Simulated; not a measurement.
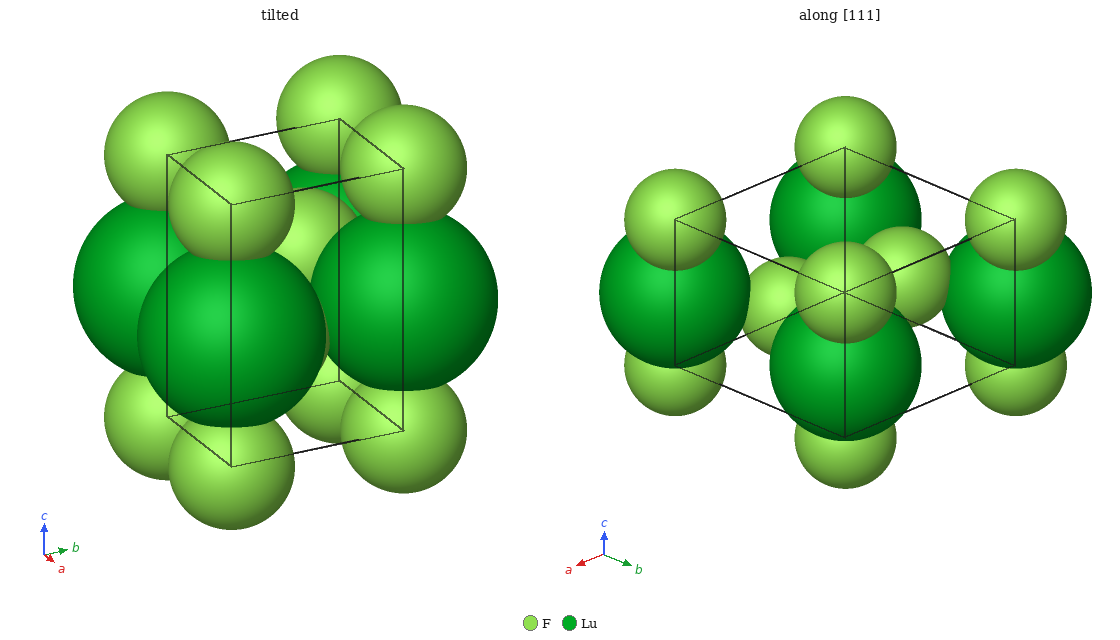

View slightly off an axis and along [111], drawn as a space-filling model. The conventional unit cell is outlined; an atom on or near a face, edge or corner is repeated at each equivalent position. Cell: a = 3.930 Å, b = 3.930 Å, c = 4.311 Å, α = 90.00°, β = 90.00°, γ = 120.00°.

The solid is LuF3. The structure has P-3m1 (No. 164) symmetry and a primitive hexagonal lattice. The cell has 4 atoms, namely 1 Lu, 3 F. The Lu atoms are each bonded to eight F in a distorted cubic arrangement at about 2.2 to 2.3 Å. F takes two kinds of site: 2d with three Lu at about 2.3 Å; 1a with two Lu in a linear arrangement at about 2.2 Å.

The structure was taken from a structure listed in the Materials Project. It was relaxed at fixed volume with DFT PBE, spin-orbit coupling, plane waves, PAW.

Cost: the PBE fixed-volume relaxation with spin-orbit coupling behind this (4 atoms in its input) took 24 s (wall time) on 4 threads of Arm Neoverse V2, with a peak memory of 0.71 GiB. The host was shared with other jobs. The program was a development build.
